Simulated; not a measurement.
Nudged elastic band of C₃₂H (part 2 of 2)

The same run, continued: C₃₂H (defect cell, 33 atoms in the cell); DFT PBE+D3(BJ), scalar-relativistic, plane waves, PAW, no spin polarisation; cutoff 420 eV, 4×4×4 k-mesh, Gaussian smearing of 0.1 eV. The structure derives from a Materials Project entry. It belongs to a series of runs on one base structure; here: climbing-image band for the jump of H by 0.65 A.

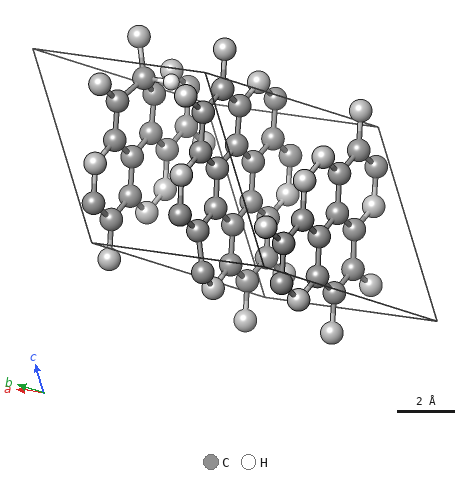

The structure as given in the input (ball-and-stick view of the cell of the calculation, seen at an oblique angle; neighbours outside the cell are drawn fainter). An atom can appear more than once, as a periodic image.

```
SCF converged after 7 iterations
Free energy (F): -8048.453662 eV
Harris-Foulkes:  -8048.453662 eV  (|F-HF|=1.25e-8)
Internal energy: -8048.439479 eV  (E = F + TS)
E sigma→0 (E₀):  -8048.446571 eV
Entropy (-TS):   -0.014183 eV (-0.430 meV/atom)
Fermi energy:    6.536003 eV
--- Per-component energies (eV) ---
  E_band       = -347.701763
  E_kinetic    = 2924.850769
  E_local      = -5427.462895  (includes V_loc(G=0)·N_el)
  E_nonlocal   = 874.576284
  E_hartree    = 1706.448109
  E_xc         = -1545.651948
  E_vxc        = -1914.351482  (∫ρ·V_xc dr)
  E_paw        = -3179.403397  (= ΣΔE_a)
  E_vpaw       = -218.209401  (= ΣTr[D̂ρ^β])
  E_aug_tail   = -0.000752  (compensation charges beyond the density's cutoff)
  E_ewald      = -3397.053591
  E_disp       = -4.742058  (pairwise vdW)
  E_smearing   = -0.014183  (= −TS)
  E_closure    = -0.000000  (closes the sum)
  Σ components = -8048.453662   (vs F -8048.453662, Δ=0.00e0)
--- Forces (eV/Å), atoms counted from 1 ---
  atom   1  C     -0.00362308     0.00474111     0.00004653
  atom   2  C     -0.00362582     0.00473880    -0.00004666
  atom   3  C      0.00263256    -0.00188101    -0.00050142
  atom   4  C      0.00263096    -0.00187898     0.00050158
  atom   5  C     -0.00000318     0.00361874     0.00059582
  atom   6  C     -0.00000349     0.00362093    -0.00059738
  atom   7  C      0.00382917     0.00397669    -0.00001895
  atom   8  C      0.00382985     0.00397958     0.00001822
  atom   9  C      0.00362902     0.00471727    -0.00005278
  atom  10  C      0.00362790     0.00471750     0.00005182
  atom  11  C     -0.00382236     0.00395419    -0.00002431
  atom  12  C     -0.00382311     0.00395913     0.00002382
  atom  13  C     -0.00002165     0.00257744     0.00160269
  atom  14  C     -0.00002031     0.00257617    -0.00159684
  atom  15  C     -0.00264371    -0.00187244    -0.00050513
  atom  16  C     -0.00264310    -0.00186974     0.00050566
  atom  17  C      0.00139147    -0.00097437    -0.00047507
  atom  18  C      0.00140061    -0.00097220     0.00047571
  atom  19  C     -0.00054788    -0.00264968     0.00013661
  atom  20  C     -0.00054732    -0.00264570    -0.00013641
  atom  21  C     -0.00139880    -0.00095511     0.00046533
  atom  22  C     -0.00139000    -0.00096013    -0.00046586
  atom  23  C     -0.00001167    -0.00456920    -0.00106164
  atom  24  C     -0.00001356    -0.00456514     0.00106136
  atom  25  C     -0.00618007    -0.00657522    -0.00018068
  atom  26  C     -0.00616799    -0.00656501     0.00017960
  atom  27  C      0.00055346    -0.00264498    -0.00013881
  atom  28  C      0.00055805    -0.00264727     0.00013902
  atom  29  C      0.00618841    -0.00659401     0.00015214
  atom  30  C      0.00620005    -0.00660288    -0.00015268
  atom  31  C     -0.00000783     0.00531768    -0.00041401
  atom  32  C     -0.00000491     0.00533234     0.00041388
  atom  33  H      0.00002842    -0.00040562    -0.00001030
  max |Σ_I F_I| component: 9.15e-6 eV/Å
--- Band table (eV; the first three rows and the last of 36) ---
  k-point 0: bands = ["-13.2212", "-11.9063", "-11.8914", "-11.5527", "-11.5193", "-10.7467", "-10.6644", "-10.6351", "-10.6052", "-8.9475", "-8.8827", "-7.9640", "-7.7921", "-7.7672", "-6.8827", "-6.8512", "-6.8353", "-6.7622", "-6.7226", "-5.9653", "-5.9552", "-4.2727", "-4.1565", "-3.2689", "-3.2607", "-2.8969", "-2.6753", "-2.6243", "-2.5950", "-2.5632", "-2.5500", "-1.5053", "-1.0076", "-0.9350", "-0.5901", "-0.4370", "-0.3694", "-0.3265", "-0.2695", "-0.2423", "-0.2114", "0.0065", "0.0161", "0.0343", "0.0523", "0.2204", "0.2325", "1.2907", "1.2920", "1.3816", "1.4021", "2.3841", "2.4403", "2.4730", "2.4783", "2.5736", "3.2884", "3.3593", "3.6344", "4.2388", "4.2914", "4.3513", "4.5697", "4.9272", "6.0698", "6.9175", "7.2405", "7.4529", "8.7136", "9.4908", "9.6923", "9.8193", "11.1235", "11.6170", "12.0061", "12.0300", "12.0629", "13.1551", "13.3985", "13.4635", "13.4812", "13.5170", "13.6107", "13.8599", "13.9778", "14.1532", "14.2541", "14.5141", "14.5981", "14.6589", "14.7246", "15.2932", "15.3079", "15.4053", "15.6276", "15.6300", "15.7038", "15.7267"]
  k-point 1: bands = ["-13.0593", "-12.2849", "-12.1024", "-11.7703", "-11.1999", "-10.6879", "-10.6625", "-10.3284", "-9.7982", "-9.2780", "-8.9256", "-8.7728", "-8.1008", "-7.8036", "-7.7435", "-7.1621", "-6.5100", "-5.8317", "-5.6273", "-5.3802", "-5.3425", "-5.2865", "-4.5093", "-3.7821", "-3.5750", "-3.1656", "-2.8071", "-2.6987", "-2.5888", "-2.0398", "-1.7939", "-1.3857", "-1.3302", "-1.1595", "-1.0908", "-0.8812", "-0.6884", "-0.6141", "-0.2601", "-0.2324", "0.0231", "0.0953", "0.5192", "0.5529", "0.5641", "0.6649", "0.7222", "0.9746", "0.9985", "1.2194", "1.7967", "2.1560", "2.1930", "2.4043", "2.7728", "2.8107", "2.9962", "3.2486", "3.3471", "3.7348", "3.8548", "4.1786", "4.5453", "5.2326", "6.2052", "7.3210", "7.7411", "8.3405", "8.4362", "9.2844", "9.9455", "9.9544", "10.6462", "10.8472", "11.4570", "11.8342", "11.8694", "12.3616", "13.1231", "13.5547", "13.9418", "13.9823", "14.1024", "14.1121", "14.2721", "14.5937", "14.6765", "14.7140", "14.8354", "14.9120", "14.9372", "15.1320", "15.2040", "15.2897", "15.3575", "15.4791", "15.7517", "15.8893"]
  k-point 2: bands = ["-12.6132", "-12.5326", "-12.3592", "-12.3466", "-10.4319", "-10.3627", "-10.2209", "-10.1768", "-9.7189", "-9.6524", "-9.5140", "-9.4859", "-7.7795", "-7.6975", "-7.5647", "-7.5597", "-6.0988", "-6.0233", "-5.9242", "-5.9058", "-4.2742", "-4.1547", "-4.0950", "-4.0449", "-3.5966", "-3.4637", "-3.4291", "-3.3586", "-2.2685", "-2.2078", "-2.1227", "-2.1082", "-1.7954", "-1.1007", "-0.7449", "-0.7286", "-0.6953", "-0.6875", "0.2238", "0.2476", "0.2480", "0.2733", "0.3327", "0.3473", "0.5355", "1.1112", "1.2192", "1.2594", "1.2775", "1.5049", "1.8911", "2.1165", "2.1246", "2.1493", "2.1939", "2.3069", "2.6832", "2.7388", "3.4187", "3.4657", "3.6050", "4.1702", "5.1221", "5.1900", "6.3241", "7.4890", "8.3522", "8.4872", "8.5513", "9.5636", "10.0587", "10.3226", "10.5329", "10.5415", "11.0765", "11.0808", "11.3174", "11.5056", "12.8574", "13.6973", "14.1025", "14.2840", "14.5018", "14.5394", "14.6228", "14.6495", "14.8550", "15.0069", "15.0301", "15.0435", "15.1403", "15.3315", "15.4989", "15.5563", "15.6333", "15.6366", "15.7677", "15.9270"]
  k-point 35: bands = ["-12.8720", "-12.7973", "-11.4422", "-11.3720", "-11.3550", "-11.3215", "-10.6697", "-10.6387", "-9.2995", "-9.2533", "-9.2376", "-9.2130", "-7.6720", "-7.6017", "-6.7790", "-6.7246", "-6.5973", "-6.5602", "-5.7720", "-5.7303", "-5.0629", "-5.0230", "-5.0026", "-4.9944", "-3.9522", "-3.9461", "-2.2242", "-2.0936", "-1.7404", "-1.1415", "-1.1330", "-1.1242", "-1.0953", "-1.0665", "-1.0211", "-0.7876", "-0.6372", "-0.6270", "-0.1521", "-0.1168", "-0.0921", "-0.0635", "0.0303", "0.3939", "0.4164", "0.4228", "0.4929", "0.7888", "0.9228", "0.9443", "1.4126", "1.6592", "2.2787", "2.3321", "2.6396", "2.7918", "2.7955", "3.0845", "3.1649", "3.1773", "4.0511", "4.4404", "5.3584", "5.7616", "6.5734", "6.9722", "7.5748", "7.9898", "8.6654", "9.2367", "9.3800", "9.4340", "10.9024", "11.6475", "12.2476", "12.4893", "12.9928", "13.0200", "13.1008", "13.2138", "14.0667", "14.2063", "14.2332", "14.2337", "14.3454", "14.3636", "14.3780", "14.5257", "14.8709", "14.9199", "14.9987", "15.1398", "15.2486", "15.3369", "15.5801", "15.7015", "15.8445", "15.8803"]
this run last wrote the band of iteration 5 to [file]
--- NEB band (7 images, 5 band iterations, 255 SCF iterations) ---
  forward barrier  = 0.476466 eV
  backward barrier = 0.476466 eV
  lagrangian_above_aufbau_ev (what the smearing adds, to first order; not taken off the barriers): saddle image -0.004771 eV, end points -0.012341 and -0.012341 eV
  climbing image's point = of an order that was not read
  energies are F+E_penalty+E_count in eV, relative to image 0
  image     s (Å)  Δ vs image 0  max|band force component| (eV/Å)
      0    0.0000      0.000000                                 —
      1    0.2087      0.031966                          1.440e-2
      2    0.4174      0.215720                          3.672e-2
  *   3    0.6258      0.476466                          6.603e-3
      4    0.8343      0.215718                          3.672e-2
      5    1.0429      0.031966                          1.439e-2
      6    1.2517      0.000000                                 —
  climbing-image geometry (image 3):
  cell:  # Å, volume = 300.2944 Å³
    - [0.0, 0.0, 7.1348525476]
    - [-4.9294762873, 4.2690516923, 3.5674262738]
    - [-4.9294762874, -4.2690516922, 3.5674262738]
  atoms:
    - { symbol: C, position: [0.38146984029937936, 0.5412453338900457, 0.708637480486555] }
    - { symbol: C, position: [0.8686473203057985, 0.5412453450715029, 0.708637491599399] }
    - { symbol: C, position: [0.2569586001624641, 0.9175966671147339, 0.5831834631919325] }
    - { symbol: C, position: [0.7422612627262204, 0.9175966649283045, 0.5831834780357138] }
    - { symbol: C, position: [0.1285003690881273, 0.2923792163154558, 0.45761371962046726] }
    - { symbol: C, position: [0.6215066946121053, 0.2923792093245239, 0.4576137241078325] }
    - { symbol: C, position: [0.00407445322567257, 0.6673640790698027, 0.3340941337432122] }
    - { symbol: C, position: [0.4944673337001434, 0.6673640695966259, 0.3340941337805845] }
    - { symbol: C, position: [0.3685384701938723, 0.041355561262810994, 0.20874758989422346] }
    - { symbol: C, position: [0.881358363424931, 0.041355574407164905, 0.20874760182707075] }
    - { symbol: C, position: [0.25554061466487377, 0.41589896110254626, 0.08262877748240194] }
    - { symbol: C, position: [0.745931633647456, 0.4158989606094794, 0.08262878495593032] }
    - { symbol: C, position: [0.16647755449134571, 0.7915184296491635, 0.9584746899249138] }
    - { symbol: C, position: [0.5835294610932187, 0.7915184280667668, 0.9584746920184538] }
    - { symbol: C, position: [1.007745059750078, 0.16680946867768442, 0.8323962425733409] }
    - { symbol: C, position: [0.4930492248238662, 0.1668094524340734, 0.8323962472237805] }
    - { symbol: C, position: [0.49849612518125047, 0.33347707336228394, 0.666144312069414] }
    - { symbol: C, position: [0.0018824526530715202, 0.33347709020242533, 0.6661443244664658] }
    - { symbol: C, position: [0.38032906134813194, 0.7087052745454865, 0.5416341015962878] }
    - { symbol: C, position: [0.8693315443193428, 0.7087052772693093, 0.5416341166414013] }
    - { symbol: C, position: [0.25151181084788987, 0.08384859910159406, 0.41651590557893836] }
    - { symbol: C, position: [0.7481236634144504, 0.0838486139662151, 0.4165159199867209] }
    - { symbol: C, position: [0.13072119805130444, 0.458445570280283, 0.2915473215106952] }
    - { symbol: C, position: [0.619285907164653, 0.4584455602821474, 0.29154732989616167] }
    - { symbol: C, position: [0.48434162271053804, 0.834096770697222, 0.16916397837991848] }
    - { symbol: C, position: [0.012397626640717196, 0.8340967806478525, 0.16916401295895295] }
    - { symbol: C, position: [0.3696791059742046, 0.20835890965166454, 0.04128762319958661] }
    - { symbol: C, position: [0.8806743394520963, 0.20835892613410809, 0.04128762636180053] }
    - { symbol: C, position: [0.26566663316362094, 0.5808291185703469, 0.915896161424617] }
    - { symbol: C, position: [0.7376080796687254, 0.58082915150787, 0.9158961698366046] }
    - { symbol: C, position: [0.14067374153487067, 0.9602767641367235, 0.7897161797588299] }
    - { symbol: C, position: [0.6093333336601321, 0.9602767364155202, 0.7897162113072975] }
    - { symbol: H, position: [0.3750021821054478, -0.20960301299173678, -0.040401538739503154] }
```

## The last band as extended XYZ (Å, eV, eV/Å)
```
33
Lattice="0.0000 0.0000 7.1349 -4.9295 4.2691 3.5674 -4.9295 -4.2691 3.5674" Properties=species:S:1:pos:R:3:forces:R:3 image=0 energy=-8048.93013
C    -6.1660   -0.7111    7.1490   -0.0003   0.0003   0.0001
C    -6.1585   -0.7192   10.7051    0.0000  -0.0006   0.0000
C    -7.3967    1.4212    7.1547    0.0001  -0.0003   0.0001
C    -7.4004    1.4349   10.7008   -0.0004   0.0003  -0.0002
C    -3.6971   -0.7129    3.5960    0.0000  -0.0004   0.0001
C    -3.6971   -0.6975    7.1591    0.0002  -0.0003   0.0002
C    -4.9356    1.4163    3.5521    0.0008   0.0006  -0.0002
C    -4.9390    1.4279    7.1415   -0.0007  -0.0001   0.0000
C    -1.2357   -0.7192    3.5697    0.0004  -0.0009   0.0002
C    -1.2283   -0.7111    7.1491    0.0002   0.0004   0.0001
C    -2.4586    1.4163    3.5520   -0.0006   0.0007  -0.0003
C    -2.4551    1.4279    7.1420    0.0005  -0.0001  -0.0003
C    -8.6266   -0.7151    7.1148    0.0000   0.0002  -0.0011
C    -8.6265   -0.7088   10.3725    0.0002  -0.0004  -0.0033
C    -4.9270   -2.8479   10.7223    0.0002  -0.0003   0.0001
C    -4.9232   -2.8342    7.1332    0.0006   0.0000  -0.0002
C    -4.9295   -1.4133    7.1615   -0.0005   0.0004   0.0002
C    -4.9254   -1.4270    3.5997    0.0003  -0.0005   0.0001
C    -6.1689    0.7111    7.1612   -0.0006  -0.0001   0.0003
C    -6.1602    0.7137   10.6863    0.0005   0.0002   0.0000
C    -2.4688   -1.4269    3.5994   -0.0001  -0.0007   0.0001
C    -2.4647   -1.4133    7.1616    0.0005   0.0005   0.0002
C    -3.6971    0.7054    3.5664    0.0002  -0.0002   0.0000
C    -3.6971    0.7177    7.1349    0.0003   0.0000  -0.0002
C    -4.9594    2.8316    7.0971   -0.0011   0.0003   0.0002
C    -4.9334    2.8441    3.5472    0.0010   0.0000   0.0001
C    -1.2341    0.7137    3.5512   -0.0002   0.0003   0.0000
C    -1.2253    0.7111    7.1615    0.0006  -0.0001   0.0002
C    -7.3903   -1.4249    7.1147   -0.0006  -0.0002  -0.0002
C    -7.3642   -1.4375   10.6652    0.0008   0.0001  -0.0004
C    -8.6266    0.7083    7.1331    0.0000  -0.0005   0.0001
C    -8.6266    0.7492   10.6612   -0.0003   0.0013  -0.0002
H     1.2333   -0.7144    2.1079   -0.0019   0.0003   0.0038
33
Lattice="0.0000 0.0000 7.1349 -4.9295 4.2691 3.5674 -4.9295 -4.2691 3.5674" Properties=species:S:1:pos:R:3:forces:R:3 image=3 energy=-8048.45366
C    -6.1613   -0.7146    7.1806   -0.0036   0.0047   0.0000
C    -6.1613   -0.7146   10.6565   -0.0036   0.0047   0.0000
C    -7.3981    1.4276    7.1873    0.0026  -0.0019  -0.0005
C    -7.3981    1.4276   10.6498    0.0026  -0.0019   0.0005
C    -3.6971   -0.7054    3.5924    0.0000   0.0036   0.0006
C    -3.6971   -0.7054    7.1099    0.0000   0.0036  -0.0006
C    -4.9367    1.4227    3.6017    0.0038   0.0040   0.0000
C    -4.9367    1.4227    7.1006    0.0038   0.0040   0.0000
C    -1.2329   -0.7146    3.5217    0.0036   0.0047  -0.0001
C    -1.2329   -0.7146    7.1806    0.0036   0.0047   0.0001
C    -2.4575    1.4227    3.6017   -0.0038   0.0040   0.0000
C    -2.4575    1.4227    7.1006   -0.0038   0.0040   0.0000
C    -8.6265   -0.7127    7.4308    0.0000   0.0026   0.0016
C    -8.6265   -0.7127   10.4064    0.0000   0.0026  -0.0016
C    -4.9256   -2.8414   10.7547   -0.0026  -0.0019  -0.0005
C    -4.9256   -2.8414    7.0824   -0.0026  -0.0019   0.0005
C    -4.9276   -1.4202    7.1228    0.0014  -0.0010  -0.0005
C    -4.9276   -1.4202    3.5795    0.0014  -0.0010   0.0005
C    -6.1635    0.7132    7.1741   -0.0005  -0.0027   0.0001
C    -6.1635    0.7132   10.6630   -0.0005  -0.0026  -0.0001
C    -2.4665   -1.4202    3.5795   -0.0014  -0.0010   0.0005
C    -2.4665   -1.4202    7.1228   -0.0014  -0.0010  -0.0005
C    -3.6971    0.7125    3.6082    0.0000  -0.0046  -0.0011
C    -3.6971    0.7125    7.0941    0.0000  -0.0046   0.0011
C    -4.9455    2.8386    7.0348   -0.0062  -0.0066  -0.0002
C    -4.9455    2.8386    3.6675   -0.0062  -0.0066   0.0002
C    -1.2306    0.7132    3.5282    0.0006  -0.0026  -0.0001
C    -1.2306    0.7132    7.1741    0.0006  -0.0026   0.0001
C    -7.3781   -1.4304    7.2349    0.0062  -0.0066   0.0002
C    -7.3781   -1.4304   10.6022    0.0062  -0.0066  -0.0002
C    -8.6265    0.7281    7.2467    0.0000   0.0053  -0.0004
C    -8.6265    0.7281   10.5905    0.0000   0.0053   0.0004
H     1.2324   -0.7223    1.7837    0.0000  -0.0004   0.0000
33
Lattice="0.0000 0.0000 7.1349 -4.9295 4.2691 3.5674 -4.9295 -4.2691 3.5674" Properties=species:S:1:pos:R:3:forces:R:3 image=6 energy=-8048.93013
C    -6.1585   -0.7192    7.1320    0.0000  -0.0007   0.0000
C    -6.1660   -0.7111   10.6881   -0.0003   0.0003  -0.0001
C    -7.4004    1.4349    7.1364   -0.0004   0.0004   0.0002
C    -7.3967    1.4212   10.6825    0.0001  -0.0004  -0.0001
C    -3.6971   -0.6975    3.5432    0.0002  -0.0002  -0.0002
C    -3.6971   -0.7129    7.1063    0.0000  -0.0003  -0.0001
C    -4.9390    1.4279    3.5607   -0.0007  -0.0001   0.0000
C    -4.9356    1.4163    7.1502    0.0008   0.0006   0.0002
C    -1.2283   -0.7111    3.5531    0.0002   0.0005  -0.0001
C    -1.2357   -0.7192    7.1325    0.0004  -0.0009  -0.0002
C    -2.4551    1.4279    3.5603    0.0005  -0.0001   0.0003
C    -2.4586    1.4163    7.1502   -0.0006   0.0007   0.0003
C    -8.6265   -0.7088    7.4646    0.0002  -0.0004   0.0035
C    -8.6266   -0.7151   10.7223    0.0000   0.0003   0.0011
C    -4.9232   -2.8342   10.7039    0.0006   0.0000   0.0002
C    -4.9270   -2.8479    7.1148    0.0002  -0.0004  -0.0001
C    -4.9254   -1.4270    7.1026    0.0002  -0.0004  -0.0001
C    -4.9295   -1.4133    3.5408   -0.0006   0.0005  -0.0002
C    -6.1602    0.7137    7.1509    0.0006   0.0001   0.0000
C    -6.1689    0.7111   10.6759   -0.0006  -0.0002  -0.0003
C    -2.4647   -1.4133    3.5407    0.0005   0.0006  -0.0002
C    -2.4688   -1.4269    7.1029    0.0000  -0.0006  -0.0001
C    -3.6971    0.7177    3.5673    0.0003  -0.0001   0.0002
C    -3.6971    0.7054    7.1359    0.0002  -0.0001   0.0000
C    -4.9334    2.8441    7.1550    0.0009  -0.0001  -0.0001
C    -4.9594    2.8316    3.6052   -0.0012   0.0004  -0.0002
C    -1.2253    0.7111    3.5407    0.0005  -0.0002  -0.0002
C    -1.2341    0.7137    7.1511   -0.0003   0.0002   0.0000
C    -7.3642   -1.4375    7.1720    0.0009   0.0001   0.0004
C    -7.3903   -1.4249   10.7225   -0.0005  -0.0003   0.0002
C    -8.6266    0.7492    7.1759   -0.0003   0.0013   0.0002
C    -8.6266    0.7083   10.7041    0.0000  -0.0005  -0.0002
H     1.2333   -0.7144    1.4596   -0.0019   0.0003  -0.0038
```

Cost: a run of the PBE+D3(BJ) path search behind this (33 atoms in its input) took 9.1 min on 4 threads of Intel Xeon Platinum 8488C (Sapphire Rapids), with a peak memory of 3.7 GiB. Command: `dft run input.yaml --threads 4 --pin off --max-ram 8192MiB --backend cpu --events-out ev --progress --plain --runs-dir out`. The host was shared, so the time is rough. The program was a development build.
